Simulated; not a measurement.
## Electronic structure of Ag2S in real space

Input

```
crystal:
  lattice:
    - [0.0, 3.123988, 3.123988]
    - [3.123988, 0.0, 3.123988]
    - [3.123988, 3.123988, 0.0]
  atoms:
    - { symbol: Ag, position: [0.75, 0.75, 0.75] }
    - { symbol: Ag, position: [0.25, 0.25, 0.25] }
    - { symbol: S, position: [0.0, 0.0, 0.0] }
basis:
  ecutwfc: 420
kpoints:
  mp_grid: { grid: [12, 12, 12] }
hamiltonian:
  xc: pbesol
scf:
  occupations: { method: gaussian, width: 0.1 }
output:
  forces: true
  stress: true
  eigenvalues: true
  write_density: true
  write_potential: true
  elf: true
  volumetric_format: npy
relax:
  adjacent_minimum: "off"
  f_tol: 0.005
  max_steps: 80
  cell: { stress_tol: 0.05 }
```

Launched as:

```sh
dft run input.yaml --threads 1 --pin off --max-ram 2560MiB --backend cpu --events-out ev --progress --plain --runs-dir out
```

Below, planes, directions and counts refer to the conventional cell (a = 6.09 Å, b = 6.09 Å, c = 6.09 Å, α = 90.00°, β = 90.00°, γ = 90.00°).

The fields are those of the relaxed geometry.

Space group Fm-3m; a cell that goes back to a database of computed crystals (as listed there, or changed since), not necessarily the ambient phase.

Method: DFT PBEsol, scalar-relativistic, plane waves, PAW.

In a PAW calculation such maps are meaningful between the atoms, not at the nuclei.

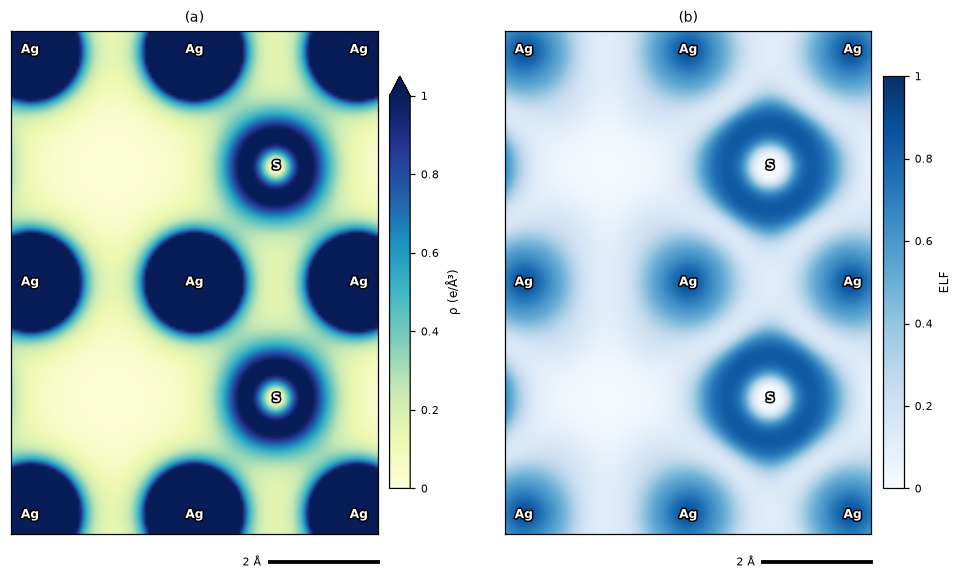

Figure 1. (a) valence charge density (pseudo); (b) ELF on the (011) plane of the conventional cell.

What do the fields say about this system?

Answer.
- The section cuts through Ag and S sites.
- Ag–S (2.64 Å): ρ at the midpoint is about 0.33 e/Å³; the ELF peaks at about 0.85 in the valence shell of S, 0.8 Å from its nucleus, and drops to about 0.15 between the two atoms.
- Between the atoms the lowest density in this plane is 0.02 e/Å³.
- The features right at Ag lie inside the PAW spheres, where the map follows smoothed inner orbitals and isn't to be read closely.

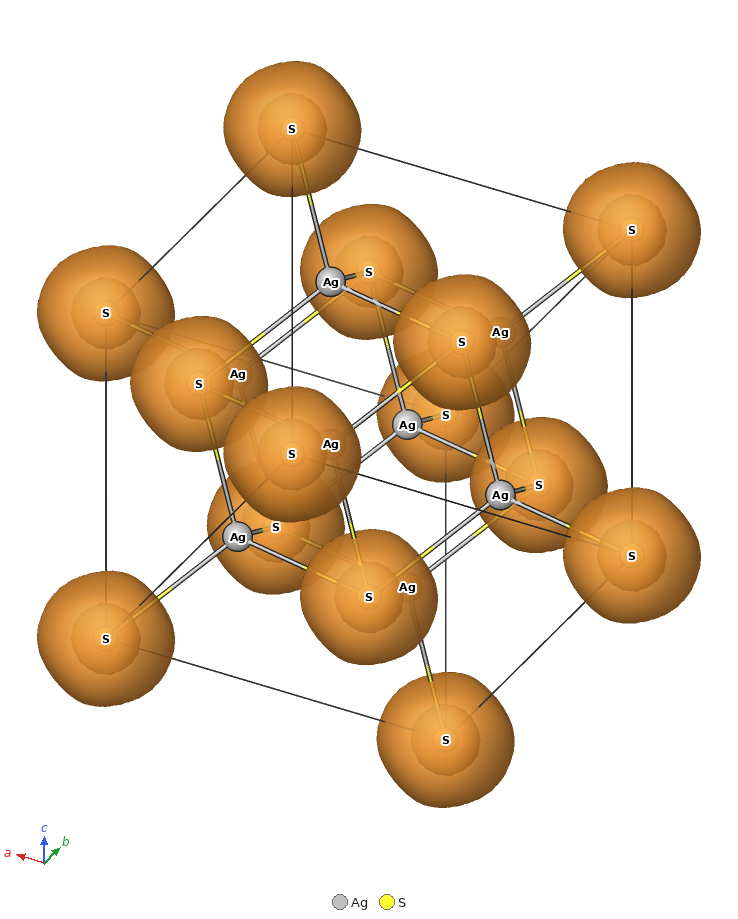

Figure 2. Isosurface of the electron localisation function at 0.7 (orange), seen at an oblique angle. Core shells and regions of very low density are left out. Sticks mark near contacts.

Identify the bonds, lone pairs and shells in this picture.

Answer. The surface consists of four regions wrapped around S (the valence shell of each), counted in one cell of 12 atoms. Any copies at cell faces, edges or corners count once.

Metal or insulator at this level of theory?

Answer. It is gapless in this calculation (a metal or semimetal).

The PBEsol cell relaxation behind this (3 atoms in its input) took 27 s on one thread of Intel Xeon Platinum 8375C (Ice Lake), with a peak memory of 0.47 GiB. The host was shared with other jobs. The program was a development build.
